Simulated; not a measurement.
# Single-point calculation, with input and output: C (part 2 of 2)

Continued. System: C (slab, 36 atoms in the cell). Method: DFT PBEsol, scalar-relativistic, plane waves, PAW, no spin polarisation; cutoff 420 eV, 7×6×1 k-mesh, Gaussian smearing of 0.05 eV. The structure derives from an entry of the Crystallography Open Database. It belongs to a series of runs on one base structure; here: (1 1 0) slab cut from the bulk.

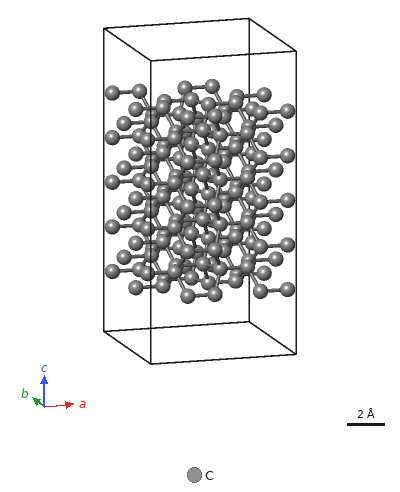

Fig. 1: The input geometry (ball-and-stick view of the 2 × 2 repeat of the cell, with the vacuum cut short, seen slightly off an axis). An atom can appear more than once, as a periodic image.

**Output, continued**
```
--- Forces (eV/Å), atoms counted from 1 ---
  atom   1  C     -5.28793519    -2.31629622     1.23478179
  atom   2  C     -5.28793519     2.31629622     1.23478179
  atom   3  C      5.28793519    -2.31629622     1.23478179
  atom   4  C      5.28793519     2.31629622     1.23478179
  atom   5  C     -0.78013915    -0.50607189    -1.30366781
  atom   6  C     -0.78013915     0.50607189    -1.30366781
  atom   7  C      0.78013915    -0.50607189    -1.30366781
  atom   8  C      0.78013915     0.50607189    -1.30366781
  atom   9  C     -0.49081745    -0.28105019     0.10173310
  atom  10  C     -0.49081745     0.28105019     0.10173310
  atom  11  C      0.49081745    -0.28105019     0.10173310
  atom  12  C      0.49081745     0.28105019     0.10173310
  atom  13  C     -0.09115940    -0.06602903    -0.03638458
  atom  14  C     -0.09115940     0.06602903    -0.03638458
  atom  15  C      0.09115940    -0.06602903    -0.03638458
  atom  16  C      0.09115940     0.06602903    -0.03638458
  atom  17  C     -0.08712863    -0.06782812     0.00000147
  atom  18  C     -0.08712863     0.06782812     0.00000147
  atom  19  C      0.08712863    -0.06782812     0.00000147
  atom  20  C      0.08712863     0.06782812     0.00000147
  atom  21  C     -0.09114682    -0.06602250     0.03638027
  atom  22  C     -0.09114682     0.06602250     0.03638027
  atom  23  C      0.09114682    -0.06602250     0.03638027
  atom  24  C      0.09114682     0.06602250     0.03638027
  atom  25  C     -0.49079091    -0.28103017    -0.10173974
  atom  26  C     -0.49079091     0.28103017    -0.10173974
  atom  27  C      0.49079091    -0.28103017    -0.10173974
  atom  28  C      0.49079091     0.28103017    -0.10173974
  atom  29  C     -0.78012163    -0.50609851     1.30361178
  atom  30  C     -0.78012163     0.50609851     1.30361178
  atom  31  C      0.78012163    -0.50609851     1.30361178
  atom  32  C      0.78012163     0.50609851     1.30361178
  atom  33  C     -5.28794908    -2.31627009    -1.23480087
  atom  34  C     -5.28794908     2.31627009    -1.23480087
  atom  35  C      5.28794908    -2.31627009    -1.23480087
  atom  36  C      5.28794908     2.31627009    -1.23480087
  max |Σ_I F_I| component: 3.38e-4 eV/Å
--- Stress (GPa, compression-positive) ---
       -8.876332       0.000000       0.000000
        0.000000      -2.009319       0.000000
        0.000000       0.000000      -4.252884
  P = ⅓ Tr σ = -5.0462 GPa (-50.462 kbar)
--- Band table (eV; the first three rows and the last of 16) ---
  k-point 0: bands = ["-18.8662", "-18.1058", "-17.0000", "-15.5776", "-13.9085", "-13.5479", "-13.2285", "-12.8316", "-12.5416", "-12.2337", "-11.8566", "-11.7825", "-11.5290", "-11.3102", "-11.1535", "-10.8063", "-10.4364", "-10.2112", "-10.0925", "-9.2250", "-8.8202", "-8.6526", "-8.3388", "-8.2578", "-7.7531", "-7.7122", "-7.6754", "-7.0964", "-7.0929", "-6.7712", "-6.5206", "-6.4105", "-6.2146", "-6.2124", "-6.0656", "-6.0391", "-6.0152", "-5.5179", "-5.2211", "-4.6834", "-4.4839", "-4.3881", "-4.2184", "-3.9751", "-3.7208", "-3.5354", "-3.5235", "-3.5020", "-3.3256", "-3.2282", "-3.0552", "-2.4138", "-2.1727", "-2.1255", "-2.1218", "-1.7931", "-1.6329", "-1.1723", "-0.8142", "-0.7353", "-0.1911", "-0.0499", "0.0901", "0.3405", "1.2121", "1.2665", "1.7368", "2.0407", "2.2103", "2.2302", "2.2586", "2.4946", "4.1916", "4.1983", "6.2112", "6.3694", "6.4821", "6.4834", "7.8803", "7.8915", "7.9195", "8.1369", "8.2374", "8.3704", "8.5782", "8.6261", "8.8325", "9.1081", "9.1310", "9.4936", "9.6357", "9.6872", "9.8312", "10.5109", "10.5150", "10.5246", "11.2790", "11.5286", "11.7185", "11.7425", "11.7964", "12.0194", "12.3214", "12.6786", "12.9198", "12.9561", "13.0297", "13.0988"]
  k-point 1: bands = ["-18.6926", "-17.9336", "-16.8310", "-15.4171", "-14.6953", "-13.9873", "-13.7908", "-13.0726", "-12.9788", "-12.4011", "-12.3868", "-11.3765", "-10.8412", "-10.6446", "-10.5240", "-10.2468", "-10.0644", "-9.9944", "-9.9400", "-9.4603", "-9.4565", "-8.9655", "-8.8183", "-8.5375", "-8.3607", "-7.8831", "-7.2262", "-7.1807", "-6.9479", "-6.9177", "-6.7549", "-6.3040", "-6.2862", "-5.9966", "-5.7625", "-5.3908", "-5.3650", "-5.3024", "-5.2530", "-5.2255", "-4.8404", "-4.6323", "-4.5537", "-3.8505", "-3.2757", "-3.1654", "-3.0397", "-2.9872", "-2.9631", "-2.9141", "-2.6641", "-2.4366", "-2.2665", "-2.1851", "-1.7906", "-1.4926", "-1.4748", "-1.4101", "-0.9698", "-0.9601", "-0.4666", "-0.2777", "0.1312", "0.5864", "0.7711", "1.0215", "1.7554", "1.7710", "1.7877", "1.9231", "2.1502", "2.3651", "4.1227", "4.1792", "6.0558", "6.1763", "6.9150", "6.9360", "8.0101", "8.0446", "8.1488", "8.2024", "8.3364", "8.6025", "8.6093", "8.8458", "8.8511", "8.9432", "9.5464", "9.5926", "9.7385", "9.8026", "9.9541", "10.4991", "10.5328", "10.7354", "10.8983", "11.0282", "11.6378", "11.7248", "11.8707", "12.0013", "12.2807", "12.5093", "12.5104", "12.8874", "12.8880", "12.9661"]
  k-point 2: bands = ["-18.1737", "-17.4194", "-16.3277", "-16.1382", "-15.4090", "-14.9439", "-14.3846", "-13.4124", "-13.2002", "-12.6067", "-11.9245", "-10.9223", "-10.7789", "-10.7725", "-10.7637", "-10.1707", "-10.1124", "-9.6291", "-9.5182", "-9.1951", "-9.1600", "-9.0372", "-8.8570", "-8.6045", "-8.4634", "-8.1653", "-8.0081", "-7.3930", "-6.9975", "-6.8167", "-6.5805", "-6.5022", "-6.0139", "-5.9515", "-5.9133", "-5.5836", "-5.4498", "-5.1585", "-4.5253", "-4.2242", "-4.1841", "-3.9267", "-3.9217", "-3.7023", "-3.3523", "-3.3375", "-3.1234", "-2.8288", "-2.7685", "-2.6011", "-2.1350", "-2.0745", "-1.9560", "-1.7274", "-1.6079", "-1.5269", "-1.3904", "-1.2908", "-0.8284", "-0.7911", "-0.4266", "-0.2954", "-0.1417", "0.2722", "0.3013", "0.6933", "0.7279", "1.1455", "1.2849", "1.3402", "1.9003", "1.9877", "4.1832", "4.2330", "5.6164", "5.7178", "7.8297", "7.8586", "7.9995", "8.0722", "8.2799", "8.6847", "8.7509", "8.9341", "9.0442", "9.2878", "9.3800", "9.4279", "9.6105", "9.9162", "10.0551", "10.1570", "10.2933", "10.4985", "10.6531", "10.6770", "10.8690", "11.0220", "11.3074", "11.4109", "11.4204", "11.5137", "11.8527", "11.8771", "11.9054", "12.1219", "12.1721", "12.2090"]
  k-point 15: bands = ["-16.0973", "-16.0938", "-15.3660", "-15.3535", "-15.1655", "-15.1619", "-14.4426", "-14.4310", "-14.3236", "-14.2892", "-13.4146", "-13.3826", "-13.1560", "-12.8511", "-12.2779", "-12.0539", "-11.9632", "-11.2469", "-9.8684", "-9.2099", "-9.0631", "-8.4697", "-8.0290", "-7.2972", "-7.1911", "-6.5212", "-6.0292", "-5.5175", "-5.4008", "-5.0718", "-5.0682", "-4.9928", "-4.4974", "-4.1774", "-4.0650", "-4.0203", "-3.6060", "-3.5693", "-3.4645", "-3.3446", "-3.1407", "-3.1229", "-2.9683", "-2.9627", "-2.7866", "-2.7836", "-2.5914", "-2.5078", "-2.2864", "-2.2813", "-2.1616", "-2.1432", "-2.1309", "-2.0200", "-2.0069", "-1.8998", "-1.8668", "-1.7407", "-1.6599", "-1.6227", "-1.6137", "-1.5357", "-1.4932", "-1.2038", "-1.1743", "-1.1625", "-0.9535", "-0.8382", "1.6013", "1.6948", "1.7023", "1.7422", "3.1335", "3.2435", "3.5396", "3.6736", "8.5897", "8.6358", "8.9201", "9.0050", "9.2656", "9.3607", "9.3711", "9.4437", "9.6619", "9.6919", "9.9155", "9.9444", "9.9528", "10.1630", "10.2325", "10.2384", "10.3709", "10.6314", "10.7404", "10.7964", "10.9862", "11.1996", "11.4112", "11.5116", "11.5279", "11.6275", "11.7571", "11.7966", "11.8052", "11.9147", "11.9414", "12.0555"]
```

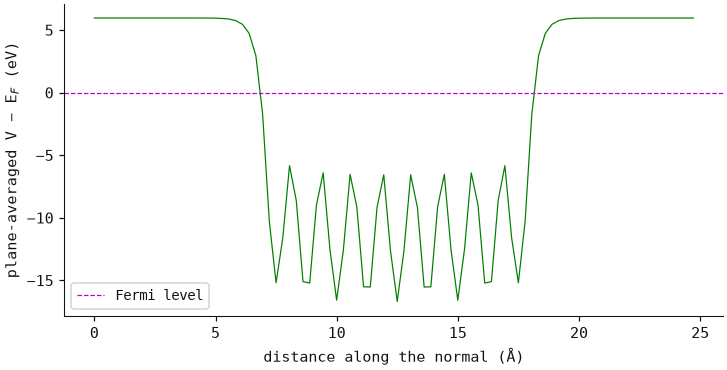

Fig. 2: Plane average of the electrostatic potential energy of an electron across the cell, from the Fermi level. The vacuum level lies 5.95 eV above the Fermi level.

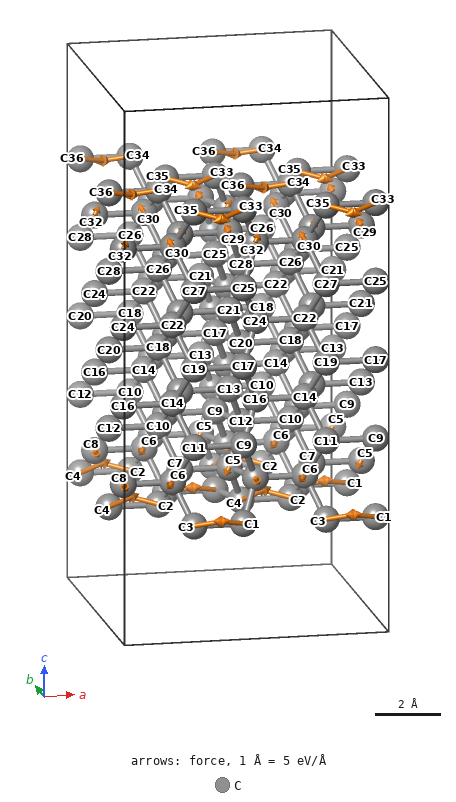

Fig. 3: Forces on the atoms as orange arrows (ball-and-stick view of the 2 × 2 repeat of the cell, with the vacuum cut short, seen slightly off an axis; atoms are numbered from 1 in the order of the input); the smallest are left out. The largest act on C1, C2, C3, C4, C33, C34 and 2 more (5.90 eV/Å). The geometry is not a stationary point of this energy.

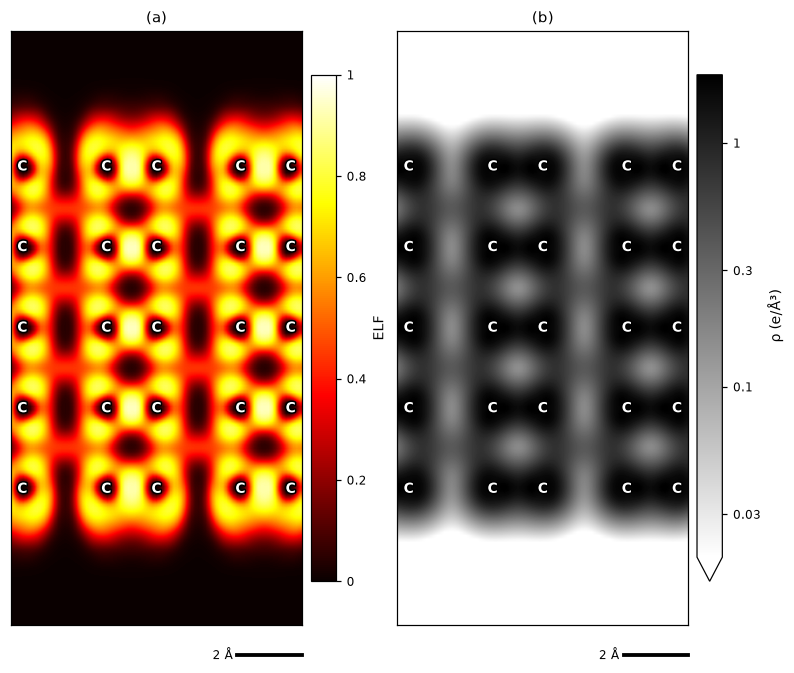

Fig. 4: (a) ELF; (b) valence electron density on the (010) plane of the calculation cell, a cut from vacuum to vacuum. The section cuts through C sites. The density dies away to nearly zero in the vacuum. The plotted fields are those of the smooth pseudo-waves, so they aren't physical inside the PAW spheres.

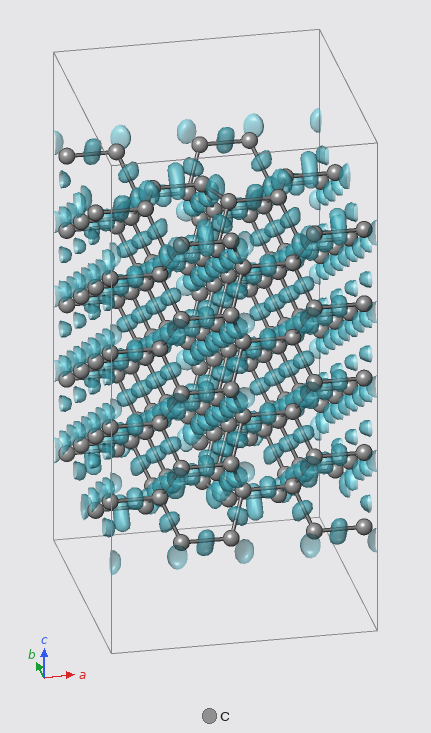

Fig. 5: Isosurface of the electron localisation function at 0.85 (cyan), seen at an oblique angle. Only the valence region is drawn (cores and ρ < 0.01 e/Å³ removed). Sticks mark near contacts. Along the contacts the grid gives the following. C–C (1.53 Å): the ELF peaks at about 0.95 between the atoms, which marks a shared electron pair.

The PBEsol single point behind this (36 atoms in its input) took 24 s of wall time on 4 threads of AMD EPYC 7R43 (Zen 3), with a peak memory of 1.5 GiB. The command was `dft run input.yaml --threads 4 --pin off --max-ram 10240MiB --backend cpu --events-out ev --progress --plain --runs-dir out`. The host was shared, and the program was a development build.
